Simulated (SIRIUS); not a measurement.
## HfH₂: 7 runs along one coordinate

System: HfH₂ (I4/mmm, 3 atoms in the cell).
Method: Kohn-Sham DFT of a periodic cell, PBE, dojo-sr-pbe-0.4.1-standard, no spin polarisation (SIRIUS 7.12.0).

The 7 runs differ only in the geometry, by an even scaling of the cell at fixed fractional positions. The structure derives from an entry of the Crystallography Open Database.

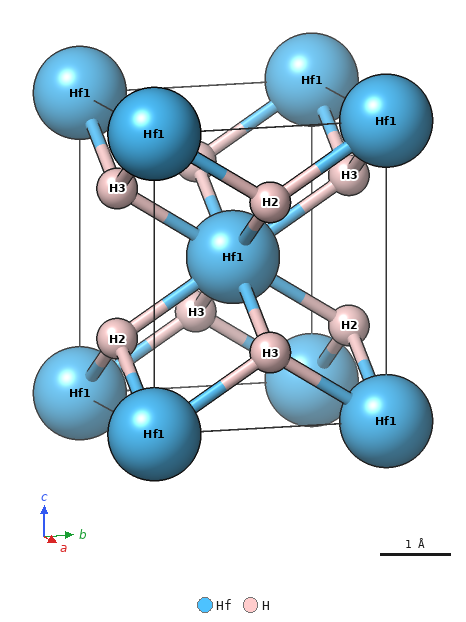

Figure 1. The structure of run 4 (ball-and-stick view of the cell 2 times as large as that of the calculation, set on its symmetry axes, seen slightly off an axis; atoms are numbered from 1 in the order of the input).

### Input of run 4
```
{
  "control": {
    "processing_unit": "cpu",
    "verbosity": 2,
    "num_bands_to_print": 14,
    "print_forces": true,
    "print_stress": true
  },
  "parameters": {
    "electronic_structure_method": "pseudopotential",
    "xc_functionals": ["XC_GGA_X_PBE", "XC_GGA_C_PBE"],
    "gk_cutoff": 8.5,
    "pw_cutoff": 17.0,
    "ngridk": [11, 11, 11],
    "shiftk": [0, 0, 0],
    "smearing": "fermi_dirac",
    "smearing_width": 0.0018374661,
    "num_bands": 14,
    "num_mag_dims": 0,
    "num_dft_iter": 100,
    "energy_tol": 1e-08,
    "density_tol": 1e-06
  },
  "iterative_solver": {
    "type": "davidson",
    "min_tolerance": 1e-10
  },
  "mixer": {
    "type": "anderson",
    "beta": 0.7,
    "max_history": 8
  },
  "settings": {
    "tol_ne": 1e-10
  },
  "unit_cell": {
    "lattice_vectors": [
      [-3.286233730724, 3.286233730724, 4.120547814746],
      [3.286233730724, -3.286233730724, 4.120547814746],
      [3.286233730724, 3.286233730724, -4.120547814746]
    ],
    "atom_coordinate_units": "lattice",
    "atom_types": ["Hf", "H"],
    "atom_files": {
      "H": "H.json",
      "Hf": "Hf.json"
    },
    "atoms": {
      "Hf": [
        [0.0, 0.0, 0.0]
      ],
      "H": [
        [0.25, 0.75, 0.5],
        [0.75, 0.25, 0.5]
      ]
    }
  }
}
```

Command:
```bash
upf_to_json H.upf
upf_to_json Hf.upf
OMP_NUM_THREADS=1 sirius.scf --input=sirius.json --output=out.json --task=0
```

Lattice vectors (Å) and fractional positions of run 4:
```
  -1.739000    1.739000    2.180500
   1.739000   -1.739000    2.180500
   1.739000    1.739000   -2.180500
Hf  0.000000  0.000000  0.000000
H   0.250000  0.750000  0.500000
H   0.750000  0.250000  0.500000
```

Run 2 has the same physical settings and fractional positions; its lattice vectors (Å) are:
```
  -1.715497    1.715497    2.151030
   1.715497   -1.715497    2.151030
   1.715497    1.715497   -2.151030
```

### Results, with one run withheld

| run | volume per atom (Å³) | free energy per atom, from the lowest run given (meV) | pressure (GPa) |
| --- | --- | --- | --- |
| 1 | 8.265 | 13.76 | 9.46 |
| 2 | 8.440 | ? | ? |
| 3 | 8.616 | 0.94 | 2.37 |
| 4 | 8.792 | 0.00 | −0.68 |
| 5 | 8.968 | 2.24 | −3.44 |
| 6 | 9.144 | 7.37 | −5.94 |
| 7 | 9.320 | 15.12 | −8.21 |

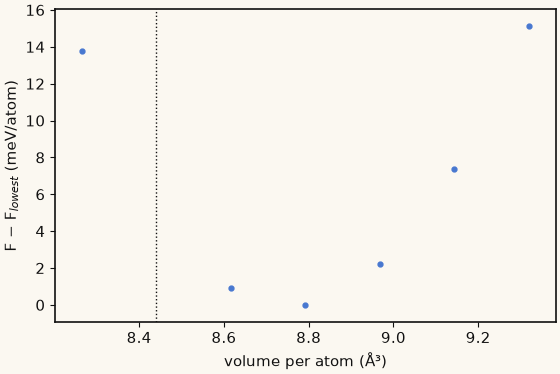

Figure 2. Free energy per atom of the runs given; the dotted line marks run 2.

What should run 2 give?

A cubic polynomial in V^(−2/3) (the Birch–Murnaghan form), fitted to the 6 runs given, misses them by at most 0.01 meV per atom. With x = V^(−2/3) − 0.23391 Å⁻², it reads F = 0.2994 − 499.6 x + 1.6373e+05 x² + 6789 x³ (meV per atom). At run 2 it gives 5.43 meV per atom, and the run itself gives 5.41. The slope of the fit gives a pressure −dF/dV of 5.80 GPa there, and the run prints 5.73 GPa. The two needn't agree exactly: the fit is approximate, and the printed stress carries an error of its own. The fit has its minimum at 8.754 Å³ per atom, where V d²F/dV² gives 148 GPa. Cell shape and fractional positions are held, so this is the stiffness under even scaling; the relaxed bulk modulus wasn't computed.

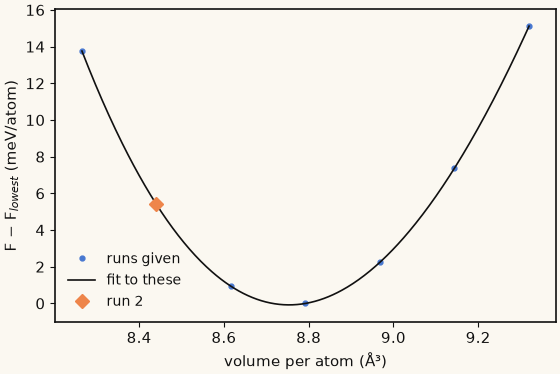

Figure 3. The fit and the withheld run.

### Some lines of the output (run 2)
```
[...]
[find] Efermi                         :       0.53207973
[find] Total energy                   :     -57.63156019 (Ha),    -115.26312038 (Ry)
[find] Free energy (E-TS)             :     -57.63173171 (Ha),    -115.26346342 (Ry)
[find] Efermi                         :       0.53208618
[find] Total energy                   :     -57.63156025 (Ha),    -115.26312051 (Ry)
[find] Free energy (E-TS)             :     -57.63173178 (Ha),    -115.26346355 (Ry)
[find] Efermi                         :       0.53208576
[find] Total energy                   :     -57.63156027 (Ha),    -115.26312054 (Ry)
[find] Free energy (E-TS)             :     -57.63173179 (Ha),    -115.26346358 (Ry)
[find] Efermi                         :       0.53208662
[find] Free energy (E-TS)             :     -57.63173179 (Ha),    -115.26346359 (Ry)
[find] Efermi                         :       0.53208705
[find] Efermi                         :       0.53208685
[find] Efermi                         :       0.53208700
```

Notes: Spin–orbit coupling is left out, which matters for Hf.

Timing: 7 timed runs behind this (PBE single point; inputs of 3 atoms) needed 27 to 38 s of wall time each (median 32 s), on one thread of Intel Xeon 6975P-C (Granite Rapids). The hosts were shared with other jobs, which can slow a run.
